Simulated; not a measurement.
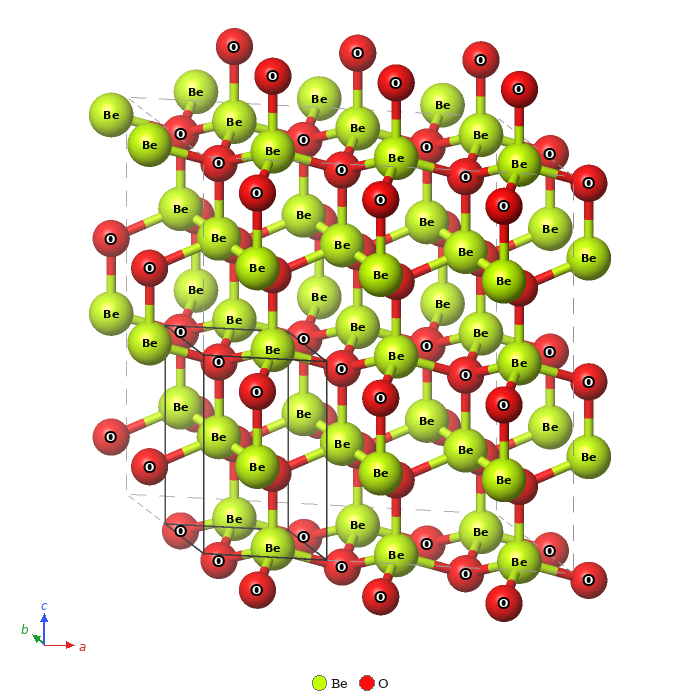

The compound is BeO (space group P6_3mc, No. 186), taken as the end point of a relaxation at fixed volume with the program, DFT PBE, scalar-relativistic, plane waves, PAW.

Bonds are taken as Be–O below 1.8 Å; no other contact counts. Atoms with one bond or none are removed and atoms with two bonds are replaced by edges, until no such atom is left.

What kind of net remains, and which atoms are its nodes?

A uninodal 4-connected, three-periodic net: Be and O are 4-connected nodes.

Which named net is it?

It is the lon net, known from lonsdaleite, wurtzite and tridymite.

Is the net interpenetrated?

It is a single net, without interpenetration.

Give the point symbol of each node (shortest cycle at each angle).

Be and O: 6^6.

The simplified net, drawn on the atoms' positions. Nodes are coloured by element. Edges to nodes outside the piece are drawn as stubs.

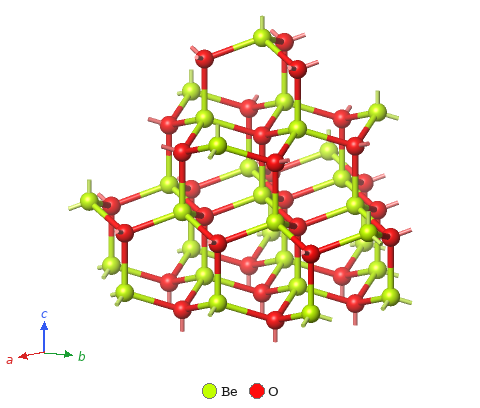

Cost: the PBE fixed-volume relaxation behind this (4 atoms in its input) took 2.7 s on one thread of Intel Xeon 6975P-C (Granite Rapids), with a peak memory of 0.39 GiB. The host was shared with other jobs. The program was a development build.
